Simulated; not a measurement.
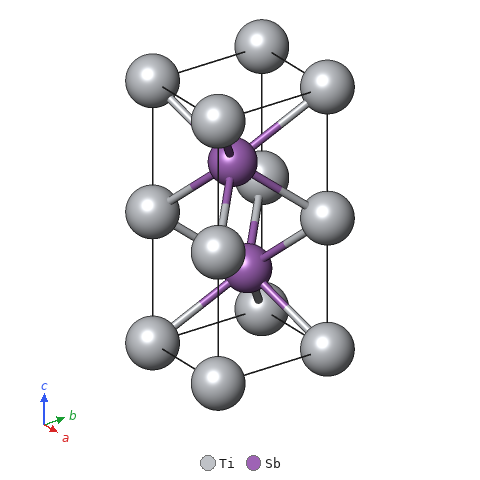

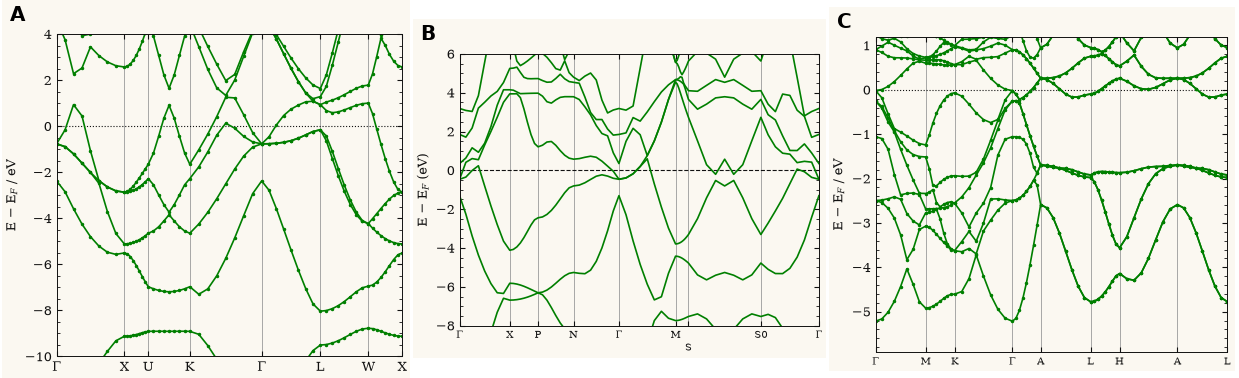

The first picture shows a structure, the second three computed band structures of different materials (energies from the Fermi level, put mid-gap where there is a gap). The structure was calculated with DFT, PBE, PAW with the program's default frozen-core files, scalar-relativistic, no spin polarisation.

### Which plot belongs to the structure shown?

C. The structure is TiSb, space group P6_3/mmc, 4 atoms in the cell, and the calculation gives a metal. The others: A is SnSb, space group Fm-3m, 2 atoms in the cell (PBE, metal); B is HfH₂, space group I4/mmm, 3 atoms in the cell (PBE, metal).

Time and hardware: 3 timed runs behind this (inputs of 2 to 4 atoms) needed 20 to 71 s of wall time each, on one thread (processor not recorded). The program was a development build.
